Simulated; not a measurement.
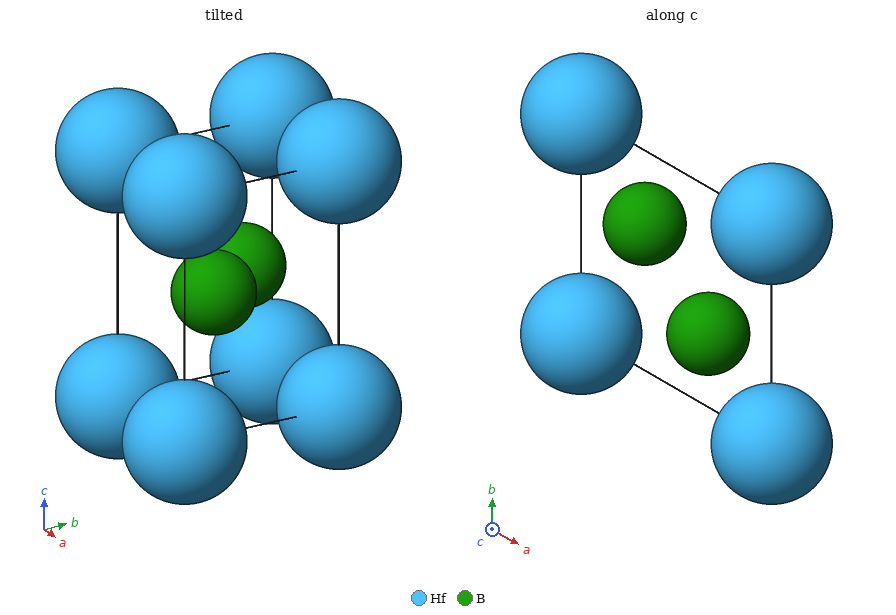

We look at a spheres-only model of the crystal slightly off an axis and along the c axis. The conventional unit cell is outlined; an atom on or near a face, edge or corner is repeated at each equivalent position. Cell: a = 3.15 Å, b = 3.15 Å, c = 3.49 Å, α = 90.00°, β = 90.00°, γ = 120.00°.

It goes back to a structure as deposited in the Crystallography Open Database. Earlier steps of the study may have refined or changed the cell and positions. An electronic-structure calculation with the program was run on it.

Caption:

Answer. Its composition is HfB$_{2}$. Space group: P6/mmm (No. 191). Lattice: primitive hexagonal. It adopts the structure known as AlB₂ type. Cell content: 1 Hf, 2 B, that is 1 formula unit. Around each Hf lie twelve B and six Hf (about 2.5 Å to B, 3.1 Å to Hf). B is coordinated by six Hf and three B (about 2.5 Å to Hf, 1.8 Å to B). Not all metal-metal contacts are counted.

All computed values are from the program, DFT PBE, scalar-relativistic, plane waves, PAW. Settings: cutoff 420 eV, k-mesh 18×18×12, Gaussian smearing of 0.1 eV, no spin polarisation.

Does it come out as a metal, or with a gap?

Answer. A metal: bands cross the Fermi level.

Give the Bader charge of each element.

Answer. Hf +1.60 e; B -0.80 e.

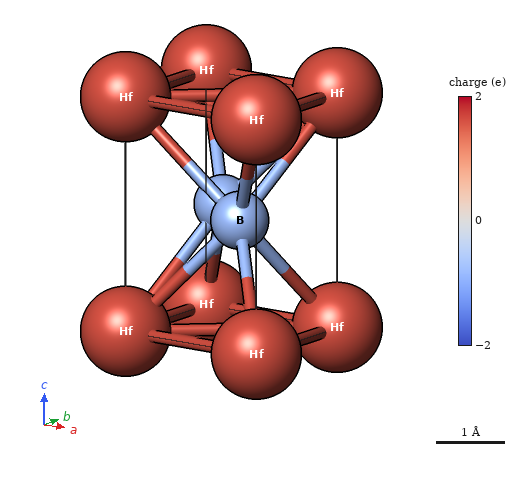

The atoms coloured by those charges. The run's cell of 3 atoms is drawn.

Are forces and stress small enough to call this relaxed?

Answer. Yes. All forces vanish to within 0.01 eV/Å. The pressure is 0.0 GPa, close to zero.

Timing: a run of the PBE single point behind this (3 atoms in its input) took 33 s (wall time) on one thread of Arm Neoverse V2. The command was `dft run input.yaml --threads 1 --pin off --max-ram 2560MiB --backend cpu --events-out ev --progress --plain --runs-dir out`. The host was shared, and the program was a development build.
